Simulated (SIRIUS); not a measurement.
**Sb: 7 runs along one coordinate**

System: Sb (2 atoms in the cell).
Method: Kohn-Sham DFT of a periodic cell, PBEsol, dojo-sr-pbesol-0.4.1-standard, no spin polarisation (SIRIUS 7.12.0).

The 7 runs differ only in the geometry, by an even scaling of the cell at fixed fractional positions. The structure derives from an entry of the Crystallography Open Database.

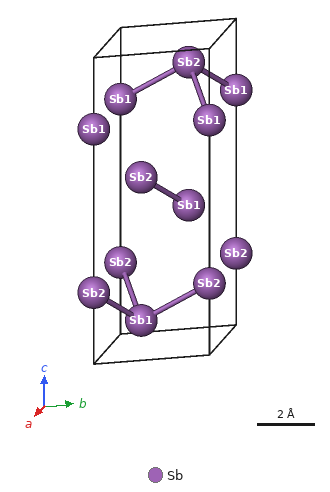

Figure 1. The structure of run 4 (ball-and-stick view of the cell 3 times as large as that of the calculation, set on its symmetry axes, seen slightly off an axis; atoms are numbered from 1 in the order of the input). An atom can appear more than once, as a periodic image.

### Input of run 4
```
{
  "control": {
    "processing_unit": "cpu",
    "verbosity": 2,
    "num_bands_to_print": 23,
    "print_forces": true,
    "print_stress": true
  },
  "parameters": {
    "electronic_structure_method": "pseudopotential",
    "xc_functionals": ["XC_GGA_X_PBE_SOL", "XC_GGA_C_PBE_SOL"],
    "gk_cutoff": 9.0,
    "pw_cutoff": 18.0,
    "ngridk": [8, 8, 8],
    "shiftk": [0, 0, 0],
    "smearing": "fermi_dirac",
    "smearing_width": 0.0018374661,
    "num_bands": 23,
    "num_mag_dims": 0,
    "num_dft_iter": 100,
    "energy_tol": 1e-08,
    "density_tol": 1e-06
  },
  "iterative_solver": {
    "type": "davidson",
    "min_tolerance": 1e-10
  },
  "mixer": {
    "type": "anderson",
    "beta": 0.7,
    "max_history": 8
  },
  "settings": {
    "tol_ne": 1e-10,
    "pseudo_grid_cutoff": 6.5
  },
  "unit_cell": {
    "lattice_vectors": [
      [4.070848017669, 2.350305198853, 7.101590776344],
      [-4.070848017669, 2.350305198853, 7.101590776344],
      [0.0, -4.700610397707, 7.101590776344]
    ],
    "atom_coordinate_units": "lattice",
    "atom_types": ["Sb"],
    "atom_files": {
      "Sb": "Sb.json"
    },
    "atoms": {
      "Sb": [
        [0.76651, 0.76651, 0.76651],
        [0.23349, 0.23349, 0.23349]
      ]
    }
  }
}
```

Command:
```bash
upf_to_json Sb.upf
OMP_NUM_THREADS=4 sirius.scf --input=sirius.json --output=out.json --task=0
```

Lattice vectors (Å) and fractional positions of run 4:
```
   2.154200    1.243728    3.758000
  -2.154200    1.243728    3.758000
   0.000000   -2.487456    3.758000
Sb  0.766510  0.766510  0.766510
Sb  0.233490  0.233490  0.233490
```

Run 5 differs from it as follows:
```diff
-      [4.070848017669, 2.350305198853, 7.101590776344],
-      [-4.070848017669, 2.350305198853, 7.101590776344],
-      [0.0, -4.700610397707, 7.101590776344]
+      [4.097808061688, 2.365870587593, 7.148622549419],
+      [-4.097808061688, 2.365870587593, 7.148622549419],
+      [0.0, -4.731741175186, 7.148622549419]
```

### Results, with one run withheld

| run | volume per atom (Å³) | free energy per atom, from the lowest run given (meV) | pressure (GPa) |
| --- | --- | --- | --- |
| 1 | 28.393 | 22.84 | 4.13 |
| 2 | 28.998 | 9.96 | 2.60 |
| 3 | 29.602 | 2.55 | 1.23 |
| 4 | 30.206 | 0.00 | 0.01 |
| 5 | 30.810 | ? | ? |
| 6 | 31.414 | 7.53 | −2.06 |
| 7 | 32.018 | 16.75 | −2.93 |

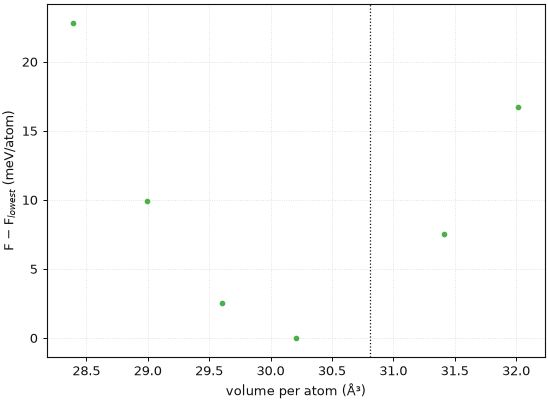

Figure 2. Free energy per atom of the runs given; the dotted line marks run 5.

Fit the runs given and predict run 5.

A cubic polynomial in V^(−2/3) (the Birch–Murnaghan form), fitted to the 6 runs given, misses them by under 0.01 meV per atom. With x = V^(−2/3) − 0.10344 Å⁻², it reads F = 0.2017 + 985.62 x + 1.153e+06 x² + 2.8091e+06 x³ (meV per atom). At run 5 it gives 1.81 meV per atom, and the run itself gives 1.82. The slope of the fit gives a pressure −dF/dV of −1.02 GPa there, and the run prints −1.08 GPa. The two needn't agree exactly: the fit is approximate, and the printed stress carries an error of its own. The fit has its minimum at 30.246 Å³ per atom, where V d²F/dV² gives 57.4 GPa. Cell shape and fractional positions are held, so this is the stiffness under even scaling; the relaxed bulk modulus wasn't computed.

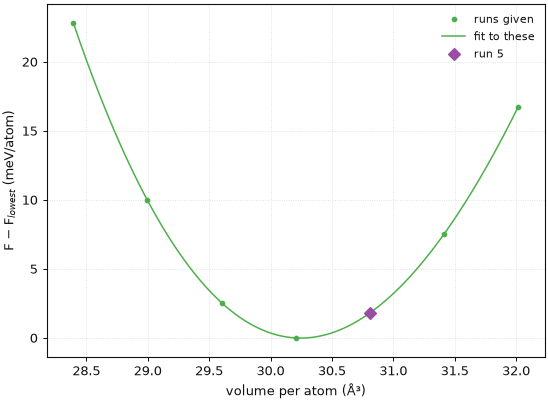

Figure 3. The fit and the withheld run.

### Some lines of the output (run 5)
```
[...]
[find] Efermi                         :       0.37187315
[find] Total energy                   :    -181.56594973 (Ha),    -363.13189946 (Ry)
[find] Free energy (E-TS)             :    -181.56605154 (Ha),    -363.13210308 (Ry)
[find] Efermi                         :       0.37187305
[find] Free energy (E-TS)             :    -181.56605155 (Ha),    -363.13210309 (Ry)
[find] Efermi                         :       0.37187301
[find] Total energy                   :    -181.56594973 (Ha),    -363.13189947 (Ry)
[find] Free energy (E-TS)             :    -181.56605155 (Ha),    -363.13210310 (Ry)
[find] Efermi                         :       0.37187302
[find] Efermi                         :       0.37187303
[find] Efermi                         :       0.37187308
[find] Efermi                         :       0.37187309
[find] Efermi                         :       0.37187306
[find] Efermi                         :       0.37187293
```

Time and hardware: 7 timed runs behind this (PBEsol single point; inputs of 2 atoms) took 52 to 78 s of wall time each (median 57 s), on 4 threads of Intel Xeon Platinum 8488C (Sapphire Rapids). The hosts were shared with other jobs.
